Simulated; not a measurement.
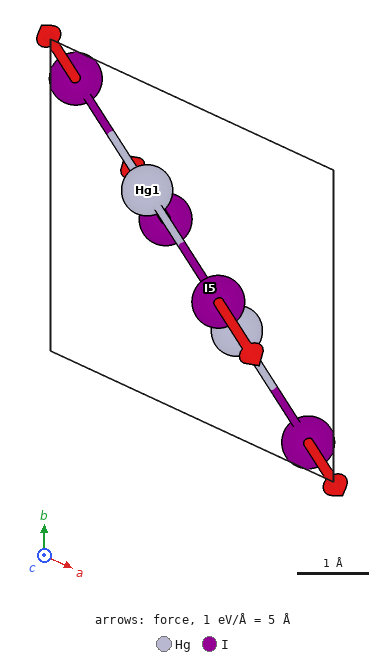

Starting geometry of solid HgI2 (set up in Cmc2_1) with the computed forces as red arrows. The picture is a ball-and-stick view of the cell of the calculation, seen along the c axis.

Theory: DFT, PBE, plane-wave PAW, default files, scalar-relativistic. (plane-wave cutoff 420 eV; k-point mesh 8 × 8 × 3; occupations fermi dirac; smearing width 0.01 eV; no spin polarisation; atoms relaxed in a fixed cell; force threshold 0.02 eV/Å; at most 60 steps)

**Is this structure relaxed? If not, where do the atoms go?**

It isn't relaxed: the largest force vector, on I atoms, is 0.32 eV/Å. The final displacements follow the starting forces only in part (cosine between the two patterns 0.52). The largest moves, 0.11 Å, are those of I atoms. Largest moves by element: I 0.11 Å, Hg 0.05 Å. The lattice vectors keep their values. Near-neighbour distances that change, for instance: Hg–I 2.628 → 2.673 Å. The space group stays Cmc2_1 (No. 36). The energy falls by 4.3 meV per atom in 4 geometry steps. The largest force component goes from 0.24 to 0.0034 eV/Å.

The run behind this (6 atoms in its input) took 3.8 min of wall time on one thread of Arm Neoverse V2, with a peak memory of 0.87 GiB. Command: `dft run input.yaml --threads 1 --pin off --max-ram 3072MiB --backend cpu --events-out ev --progress --plain --runs-dir out`. The host was shared, so the time is rough. The program was a development build.
